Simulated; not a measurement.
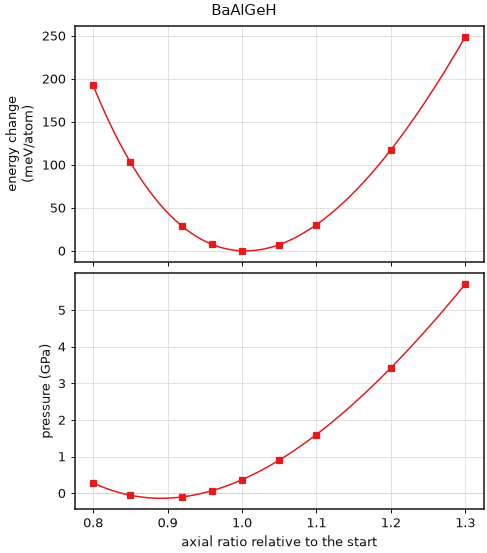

The figure shows the energy change and pressure against relative axial ratio for BaAlGeH, space group P3m1 (No. 156).

Starting cell:
```
CELL_PARAMETERS angstrom
4.34484 0.00000 0.00000
-2.17242 3.76274 0.00000
0.00000 0.00000 5.21606
ATOMIC_POSITIONS crystal
Ba 0.00000 0.00000 0.00000
Al 0.66667 0.33333 0.53950
Ge 0.33333 0.66667 0.45510
H 0.66667 0.33333 0.87030
```

Computed with an electronic-structure code: deformation of a crystal at fixed volume, lengths along the axis scaled against those across it, fractional coordinates fixed, by plane-wave density functional theory with PAW datasets, free energies less that of the undisturbed cell, pressure positive in compression; scalar-relativistic. Level: r2SCAN, no spin polarisation.

- wave cutoff: 500 eV
- k mesh: 12×12×6
- occupations: Gaussian
- smearing width: 0.05 eV
- k shift: (0, 0, 0) (mesh steps)
- start: as given
- path: axial
- axis direction: (0, 0, 1) (Cartesian unit vector)

**Where is the energy change lowest, and are there other minima?**

The lowest computed point is at relative axial ratio 1.00 (0 meV/atom), in a single well.

**What does the pressure do across the range?**

It goes from 0.283 GPa at relative axial ratio 0.80 to 5.707 GPa at 1.30, not monotonically, with a low of −0.101 GPa at 0.92, and changes sign near 0.84 and 0.94.

Note: reference crystal is not relaxed; the atomic fractions, and in a volume scan the shape, are frozen while scaling, which makes layered, chain and framework solids too stiff.

Cost: 9 of the runs behind this (r2SCAN single point; inputs of 4 atoms) took 38 to 53 s of wall time each (median 44 s), on one thread of Arm Neoverse V1. Launch command: `dft run input.yaml --threads 1 --pin off --max-ram 2560MiB --backend cpu --events-out ev --progress --plain --runs-dir out`. The hosts were shared, so the times are rough. The program was a development build.
